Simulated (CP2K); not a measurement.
# CdF2: 6 runs along one coordinate

System: CdF2 (3 atoms in the cell).
Method: Kohn-Sham DFT of a periodic cell, PBEsol, GTH-PBE with UZH-TZVP basis, no spin polarisation (CP2K 2026.2).

The 6 runs differ only in the geometry, by an even scaling of the cell at fixed fractional positions. The structure derives from an entry of the Crystallography Open Database.

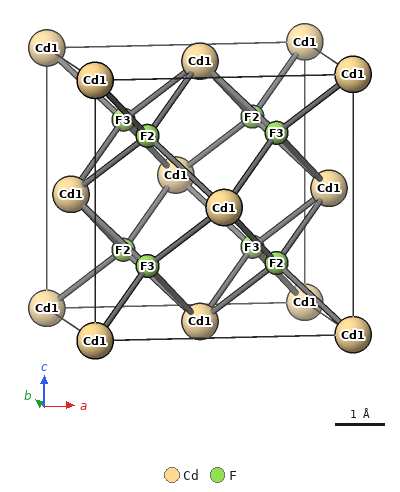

Figure 1. The structure of run 4 (ball-and-stick view of the cell 4 times as large as that of the calculation, set on its symmetry axes, seen slightly off an axis; atoms are numbered from 1 in the order of the input).

**Input of run 4**
```
&GLOBAL
  PROJECT cdf2_eos
  RUN_TYPE ENERGY_FORCE
  PRINT_LEVEL LOW
&END GLOBAL
&FORCE_EVAL
  METHOD QS
  STRESS_TENSOR ANALYTICAL
  &DFT
    BASIS_SET_FILE_NAME BASIS_MOLOPT_UZH
    POTENTIAL_FILE_NAME POTENTIAL_UZH
    WFN_RESTART_FILE_NAME previous-RESTART.kp
    &MGRID
      CUTOFF 750
      REL_CUTOFF 60
      NGRIDS 5
    &END MGRID
    &QS
      METHOD GPW
      EPS_DEFAULT 1.0E-9
    &END QS
    &KPOINTS
      SCHEME MONKHORST-PACK 9 9 9
      GAMMA_CENTERED T
      SYMMETRY T
      SYMMETRY_BACKEND SPGLIB
    &END KPOINTS
    &SCF
      SCF_GUESS RESTART
      EPS_SCF 1.0E-6
      MAX_SCF 100
      ADDED_MOS 12
      CHOLESKY OFF
      EPS_EIGVAL 1.0E-7
      &DIAGONALIZATION ON
        ALGORITHM STANDARD
      &END DIAGONALIZATION
      &MIXING ON
        METHOD BROYDEN_MIXING
        ALPHA 0.4
        BETA 1.5
        NBUFFER 8
      &END MIXING
      &SMEAR ON
        METHOD FERMI_DIRAC
        ELECTRONIC_TEMPERATURE 1160.45
      &END SMEAR
    &END SCF
    &XC
      &XC_FUNCTIONAL
        &GGA_X_PBE_SOL
        &END GGA_X_PBE_SOL
        &GGA_C_PBE_SOL
        &END GGA_C_PBE_SOL
      &END XC_FUNCTIONAL
    &END XC
    &PRINT
      &KPOINTS ON
      &END KPOINTS
      &MULLIKEN ON
      &END MULLIKEN
      &MO ON
        ENERGIES T
        OCCUPATION_NUMBERS T
        &EACH
          QS_SCF 0
        &END EACH
        ADD_LAST NUMERIC
      &END MO
    &END PRINT
  &END DFT
  &SUBSYS
    &CELL
      A 3.8351231408 0.0000000000 0.0000000000
      B 1.9175615704 3.3213140666 0.0000000000
      C 1.9175615704 1.1071046889 3.1313649319
      PERIODIC XYZ
    &END CELL
    &COORD
      Cd  0.0000000000 0.0000000000 0.0000000000
      F   5.7526847112 3.3213140666 2.3485236989
      F   1.9175615704 1.1071046889 0.7828412330
    &END COORD
    &KIND Cd
      BASIS_SET TZVP-MOLOPT-PBE-GTH-q12
      POTENTIAL GTH-PBE-q12
    &END KIND
    &KIND F
      BASIS_SET TZVP-MOLOPT-PBE-GTH-q7
      POTENTIAL GTH-PBE-q7
    &END KIND
    &PRINT
      &ATOMIC_COORDINATES ON
      &END ATOMIC_COORDINATES
      &CELL ON
      &END CELL
    &END PRINT
  &END SUBSYS
  &PRINT
    &FORCES ON
    &END FORCES
    &STRESS_TENSOR ON
    &END STRESS_TENSOR
  &END PRINT
&END FORCE_EVAL
```

Command:
```bash
OMP_NUM_THREADS=1 cp2k.psmp -i cdf2_eos.inp -o cdf2_eos.out
```

Run 5 differs from it as follows:
```diff
-      A 3.8351231408 0.0000000000 0.0000000000
-      B 1.9175615704 3.3213140666 0.0000000000
-      C 1.9175615704 1.1071046889 3.1313649319
+      A 3.8600272356 0.0000000000 0.0000000000
+      B 1.9300136178 3.3428816453 0.0000000000
+      C 1.9300136178 1.1142938818 3.1516990402
-      F   5.7526847112 3.3213140666 2.3485236989
-      F   1.9175615704 1.1071046889 0.7828412330
+      F   5.7900408534 3.3428816453 2.3637742801
+      F   1.9300136178 1.1142938818 0.7879247601
```

**Results, with one run withheld**

```csv
run,volume per atom (Å³),"free energy per atom, from the lowest run given (meV)",pressure (GPa),gap on the mesh (eV)
1,12.253,25.92,9.56,3.09
2,12.513,12.90,6.50,3.02
3,12.774,4.57,3.78,2.95
4,13.295,0.00,−0.80,2.82
5,13.556,?,?,?
6,13.817,8.73,−4.43,2.69
```

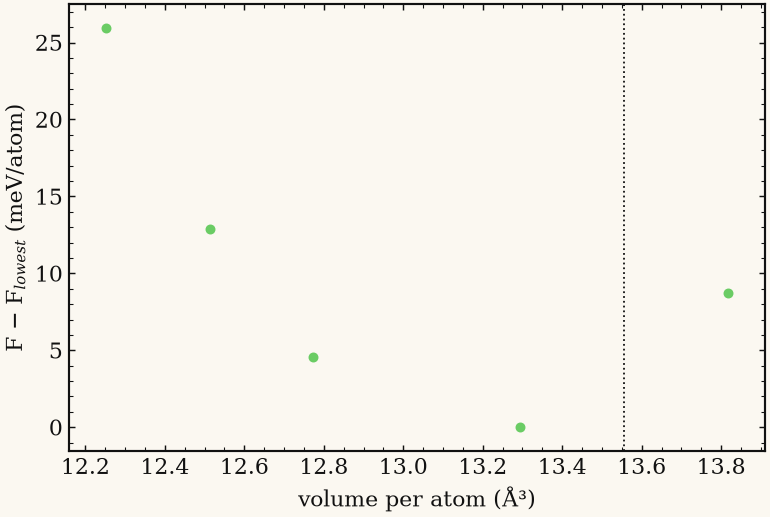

Figure 2. Free energy per atom of the runs given; the dotted line marks run 5.

What should run 5 give?

A cubic polynomial in V^(−2/3) (the Birch–Murnaghan form), fitted to the 5 runs given, misses them by at most 0.01 meV per atom. With x = V^(−2/3) − 0.18171 Å⁻², it reads F = 1.909 + 1648.9 x + 3.1737e+05 x² + 8.4348e+05 x³ (meV per atom). At run 5 it gives 2.89 meV per atom, and the run itself gives 2.89. The slope of the fit gives a pressure −dF/dV of −2.71 GPa there, and the run prints −2.72 GPa. The fit has its minimum at 13.195 Å³ per atom, where V d²F/dV² gives 108 GPa: the bulk modulus at this level, since symmetry fixes the shape and the positions. The gap on the mesh goes, without turning, from 3.09 eV in run 1 to 2.69 eV in run 6; run 5 has 2.76 eV. These are gaps of this functional on this mesh, which can miss the band edges; they aren't the measured gap.

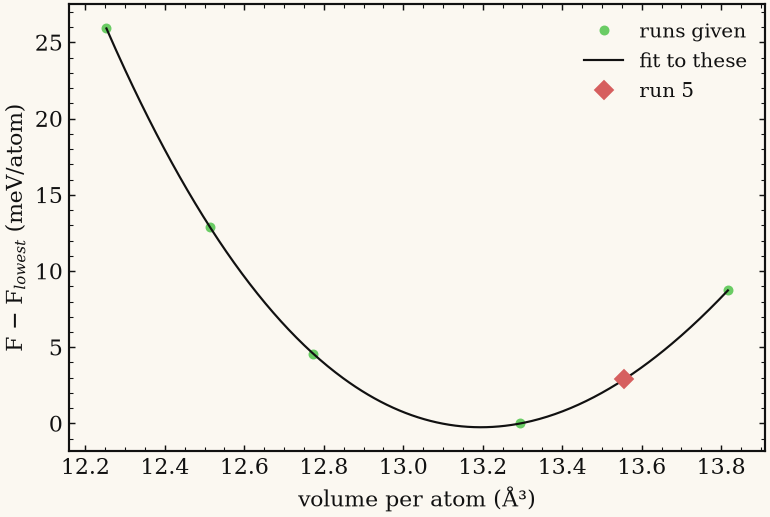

Figure 3. The fit and the withheld run.

**Some lines of the output (run 5)**
```
[...]
 CELL| Volume [angstrom^3]:                                            40.668308
 CELL_REF| Volume [angstrom^3]:                                        40.668308
                        Smear method:                                FERMI_DIRAC
  Step     Update method      Time    Convergence         Total energy    Change
  Fermi energy:                                                 0.11646849264114
  Total energy:                                               -94.39464917824893
  Total energy (extrapolated to T->0):                        -94.39464917607155
 MO| E(Fermi):            0.116468 a.u.          3.169269 eV
```

Time and hardware: 6 timed runs behind this (PBEsol single point; inputs of 3 atoms) needed 32 to 37 s of wall time each (median 34 s), on one thread of Intel Xeon Platinum 8488C (Sapphire Rapids). The hosts were shared with other jobs, which can slow a run.
